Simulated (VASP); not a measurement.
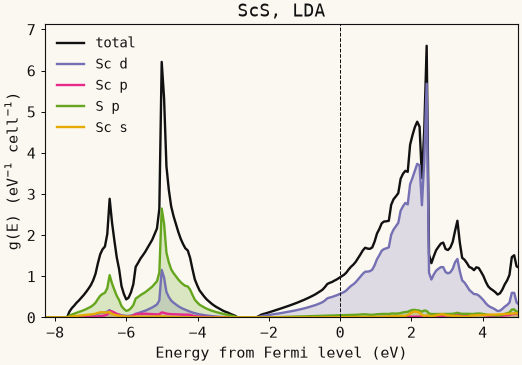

Density of states. Energies are counted from the Fermi level. The partial curves are projected inside the PAW spheres; the rest of the total lies in parts that aren't drawn and between the spheres.

Calculation on rocksalt ScS, space group Fm-3m, 2 atoms in the primitive cell; cubic a = 5.105 Å.

VASP 6.6.1; LDA, VASP PAW LDA potentials, release 64 (Sc_sv, S), no spin polarisation, no spin-orbit coupling, 14×14×14 k mesh in the self-consistent step, 520 eV cutoff, Gaussian smearing of 0.1 eV.

Question: Metal or insulator, and how many states lie at the Fermi level?

Answer: It is a metal. The density of states at the Fermi level is about 0.99 per eV and cell (mean within 0.25 eV), or 0.5 per atom.

Question: Which states dominate at the Fermi level?

Answer: By projected weight, the states within 0.3 eV of the Fermi level are Sc d (90 %).

The density of states was taken on a 21×21×21 mesh with the tetrahedron method. The cell was derived from a database entry in an earlier step, so it needn't be the measured one.

Run time: the VASP run behind this (2 atoms in its input) needed 2 min of wall time on one MPI rank of Intel Xeon Platinum 8488C (Sapphire Rapids). Command: `mpirun -np 1 vasp_std > vasp.out`. The host was shared with other jobs, which can slow a run.
